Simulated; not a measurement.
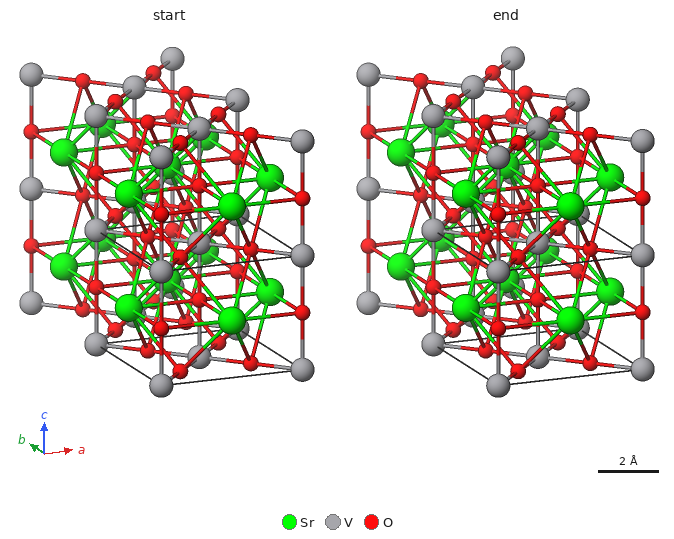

The structure of crystalline SrVO₃ (set up in Cmmm) before (left) and after (right) a relaxation, at one scale.

A ball-and-stick model of the conventional cell (2 times the calculation's cell), repeated 1 × 2 × 2 with one cell outlined, seen slightly off an axis. Lengths and directions refer to the drawn axes.

Case: film's bulk on the substrate's plane, third vector and atoms relaxed.

These are results of an electronic-structure code, DFT PBEsol, scalar-relativistic, plane waves, PAW, not measurements. Settings: plane-wave cutoff 420 eV; k-point mesh 9 × 6 × 13; occupations gaussian; smearing width 0.1 eV; collinear spin; cell relaxed at fixed a, b, gamma; force threshold 0.01 eV/Å; at most 50 steps.

Q: What changed between the two?

A: The atoms keep their places relative to the cell (all moves are under 0.005 Å). The volume changes by +2.3 %, with a 5.130 → 5.247 Å (+2.3 %), b unchanged at 5.614 Å, c unchanged at 3.970 Å. Among the contacts that change: O–Sr 2.565 → 2.623 Å, Sr–V 3.243 → 3.290 Å, O–V 1.901 → 1.920 Å, O–Sr 2.749 → 2.762 Å. The space group, which depends on the tolerance, stays Cmmm (No. 65). Over 3 accepted moves (5 points after the start) the energy falls by 6.5 meV per atom. All forces vanish by symmetry, so only the cell relaxes. The pressure goes from −5.25 to −9.38 GPa. At 2 points the geometry stayed and the basis and grid were re-selected for the new cell (energy shift of 1.4 meV per atom at most each time). The program noted that the starting moments weren't kept.

Run time: the PBEsol cell relaxation behind this (5 atoms in its input) took 92 s on 4 threads of Arm Neoverse V1, with a peak memory of 0.74 GiB. The command was `dft run input.yaml --threads 4 --pin off --max-ram 10240MiB --backend cpu --events-out ev --progress --plain --runs-dir out`. The host was shared, so the time is rough. The program was a development build.
